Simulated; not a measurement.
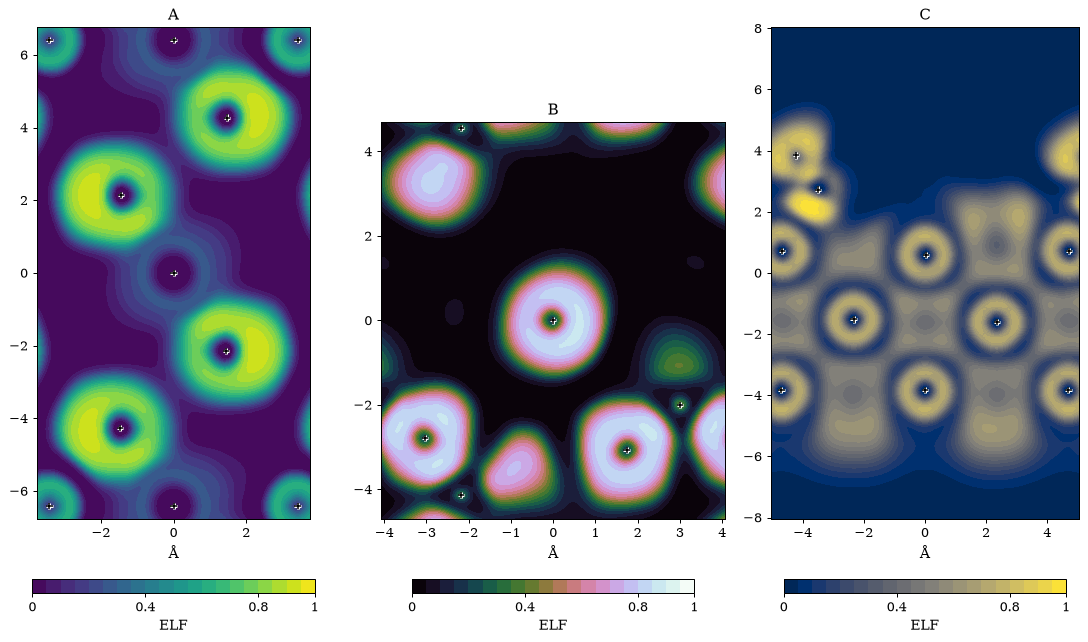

The electron localisation function of 3 systems, each on a plane through atoms (crosses mark nuclei in the plane).

These are results of an electronic-structure code, DFT PBE, scalar-relativistic, plane waves, PAW, not measurements.

System 1: NaSn₄S₈ (cell charge +1, with a compensating background) (cell with a defect), the (011) plane of the calculation cell. 

```cif
data_structure
_symmetry_space_group_name_H-M 'P 1'
_symmetry_Int_Tables_number 1
_cell_length_a 6.8277
_cell_length_b 7.4062
_cell_length_c 7.4062
_cell_angle_alpha 120.000
_cell_angle_beta 90.000
_cell_angle_gamma 90.000
_cell_volume 324.34
loop_
_atom_site_label
_atom_site_type_symbol
_atom_site_fract_x
_atom_site_fract_y
_atom_site_fract_z
_atom_site_occupancy
Sn1 Sn 0.00087 0.49925 0.49988 1
Sn2 Sn 0.00061 0.99930 0.49997 1
Sn3 Sn 0.00076 0.49922 0.99994 1
Sn4 Sn 0.00079 0.99925 0.99993 1
S1 S 0.78439 0.16605 0.33341 1
S2 S 0.78910 0.66589 0.33326 1
S3 S 0.78433 0.16600 0.83325 1
S4 S 0.78448 0.66570 0.83313 1
S5 S 0.21720 0.33269 0.16663 1
S6 S 0.21704 0.83250 0.16675 1
S7 S 0.21238 0.33256 0.66659 1
S8 S 0.21711 0.83255 0.66641 1
Na1 Na 0.50082 0.99850 0.99985 1
```

System 2: Ta₁₂CF₃ (slab), the (110) plane of the calculation cell, a cut from vacuum to vacuum. Computed without spin polarisation.

System 3: Si₉O₁₇ (cell charge +2, with a compensating background) (cell with a defect), the (110) plane of the calculation cell. 

```yaml
crystal:
  lattice:
    - [5.01843, 0.00000, -5.50950]
    - [-2.50922, -4.34609, -5.50950]
    - [-2.50922, 4.34609, -5.50950]
  atoms:
    - { symbol: Si, position: [0.05121, 0.05989, 0.55023] }
    - { symbol: Si, position: [0.72827, 0.70732, 0.20259] }
    - { symbol: Si, position: [0.45471, 0.57077, 0.79318] }
    - { symbol: Si, position: [0.50368, 0.97456, 0.49302] }
    - { symbol: Si, position: [0.14297, 0.69034, 0.18721] }
    - { symbol: Si, position: [0.85676, 0.30946, 0.85476] }
    - { symbol: Si, position: [0.42969, 0.82509, 0.97828] }
    - { symbol: Si, position: [0.09801, 0.62105, 0.62576] }
    - { symbol: Si, position: [0.75463, 0.26886, 0.30120] }
    - { symbol: O, position: [0.99562, 0.84996, 0.60962] }
    - { symbol: O, position: [0.66455, 0.50357, 0.27781] }
    - { symbol: O, position: [0.47957, 0.82027, 0.73878] }
    - { symbol: O, position: [0.14610, 0.57824, 0.40876] }
    - { symbol: O, position: [0.79847, 0.22205, 0.08951] }
    - { symbol: O, position: [0.65430, 0.41208, 0.77375] }
    - { symbol: O, position: [0.28769, 0.03314, 0.46488] }
    - { symbol: O, position: [0.96320, 0.68968, 0.11452] }
    - { symbol: O, position: [0.59270, 0.15346, 0.46528] }
    - { symbol: O, position: [0.21237, 0.90202, 0.10715] }
    - { symbol: O, position: [0.96661, 0.48502, 0.79414] }
    - { symbol: O, position: [0.98580, 0.13644, 0.74810] }
    - { symbol: O, position: [0.65451, 0.81201, 0.38226] }
    - { symbol: O, position: [0.36841, 0.59310, 0.03053] }
    - { symbol: O, position: [0.95068, 0.20907, 0.37812] }
    - { symbol: O, position: [0.61571, 0.84115, 0.02560] }
    - { symbol: O, position: [0.30812, 0.56683, 0.68416] }
```

Q: Match each panel to its system.

A: Panel A is system 1, NaSn₄S₈: the plane holds Sn, S and Na. Sn–S (2.58 Å): the ELF peaks at about 0.90 in the valence shell of S, 0.8 Å from its nucleus, and is about 0.55 at the midpoint. Panel B is system 3, Si₉O₁₇: the plane holds Si and O. Si–O (1.61 Å): the ELF peaks at about 0.85 between the atoms (a short, strongly polar bond). Panel C is system 2, Ta₁₂CF₃: the plane holds Ta, C and F. C–F (1.33 Å): the ELF peaks at about 0.80 between the atoms.

Timing: 3 timed runs behind this (PBE relaxation; inputs of 13 to 26 atoms) took 6.3 s to 6.1 min of wall time each, on 4 threads of Intel Xeon 6975P-C (Granite Rapids) or Intel Xeon Platinum 8488C (Sapphire Rapids). Launch command of the longest: `dft run input.yaml --threads 4 --pin off --max-ram 10240MiB --backend cpu --events-out ev --progress --plain --runs-dir out`. The hosts were shared with other jobs. The program was a development build.
